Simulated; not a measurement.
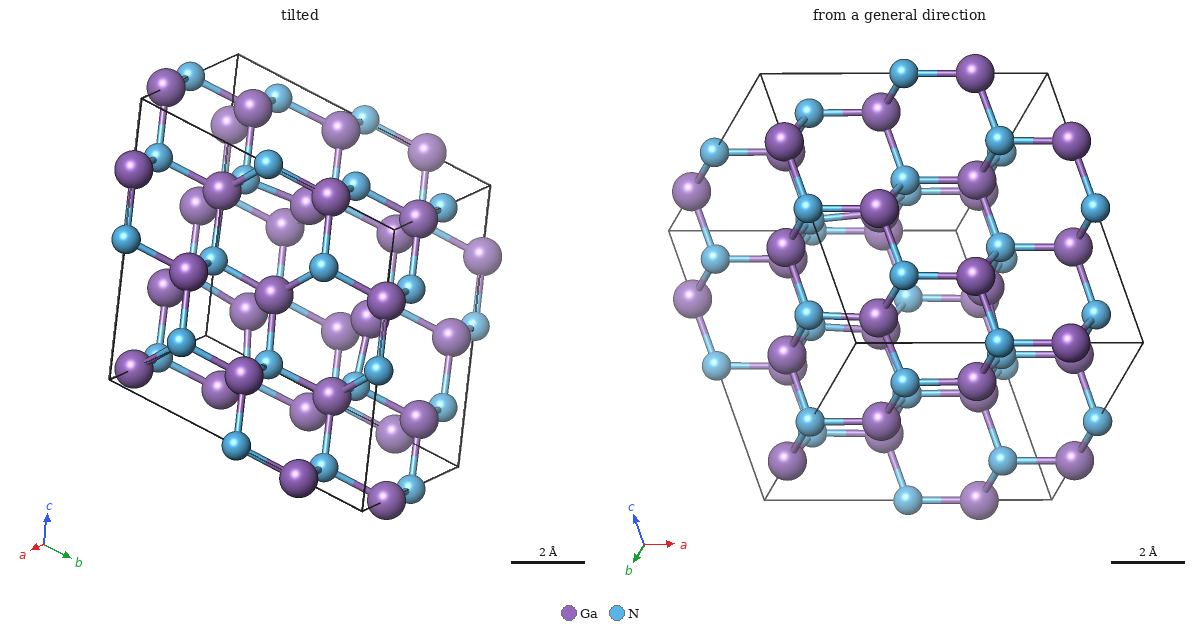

Shown here is a ball-and-stick view of the crystal, taken slightly off an axis and from a general direction. Thin lines show the supercell, with boundary atoms drawn in all their periodic places. The host is GaN, in a cell of 32 sites, and the cell carries a charge of +2.

Where does the cell differ from the host, and how?

Answer. A nitrogen vacancy. Around the empty site lie four Ga at about 2.2 Å.

Theory: DFT PBE, scalar-relativistic, plane waves, PAW. Numerical settings: plane waves up to 420 eV, a 2×2×2 grid in reciprocal space, Gaussian smearing of 0.01 eV, collinear spins.

Does a spin moment come with the defect?

Answer. Yes, a net moment of 1.0 μB per cell in this solution.

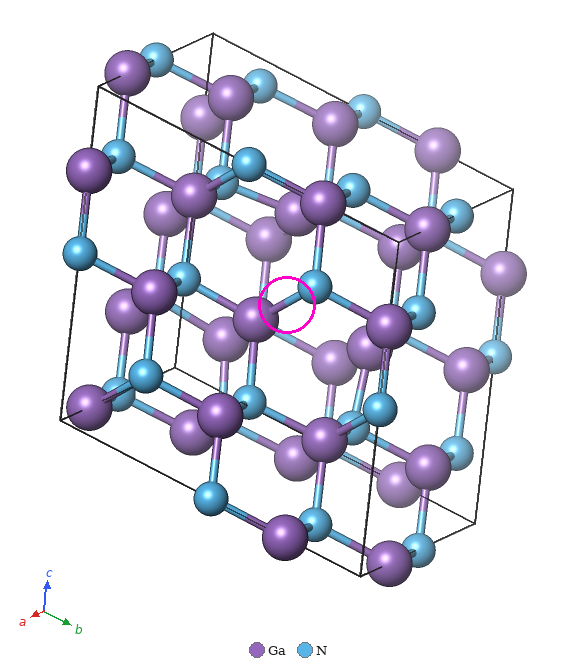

The same cell with a ring at the defect's site.

The atoms were relaxed in the host's cell with the program, DFT PBE, scalar-relativistic, plane waves, PAW.

Cost: the PBE relaxation behind this (31 atoms in its input) needed 63 s (wall time) on 4 threads of Arm Neoverse V1, with a peak memory of 1.6 GiB. The machine was shared, and the program was a development build.
